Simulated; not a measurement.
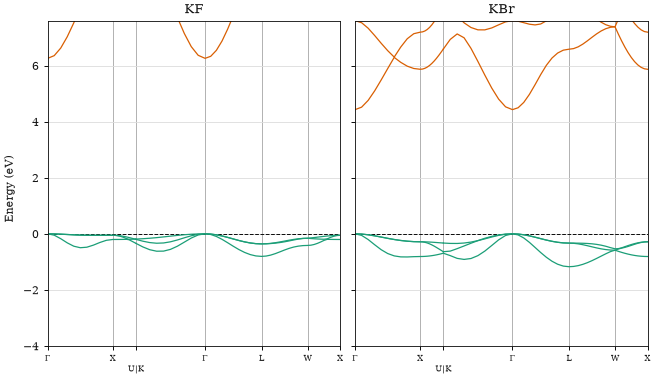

Band structures of two compounds with space group Fm-3m and 2 atoms in the cell that differ in one element, each in its own cell. Zero is the valence-band top, or the Fermi level for a metal. Level of theory: DFT, PBE, plane waves, PAW, no spin polarisation.

> What does putting Br in place of F do to the gap?

Gaps along the path: KF 6.26 eV (direct), at 18.8 Å³ per atom; KBr 4.43 eV (direct), at 36.0 Å³ per atom. Going from F to the heavier Br narrows the gap by 1.83 eV.

Time and hardware: two timed runs behind this (PBE band structure; inputs of 2 atoms) needed 1.8 s of wall time each, on 2 threads of Arm Neoverse N1 or Arm Neoverse V1. The hosts were shared with other jobs. The program was a development build.
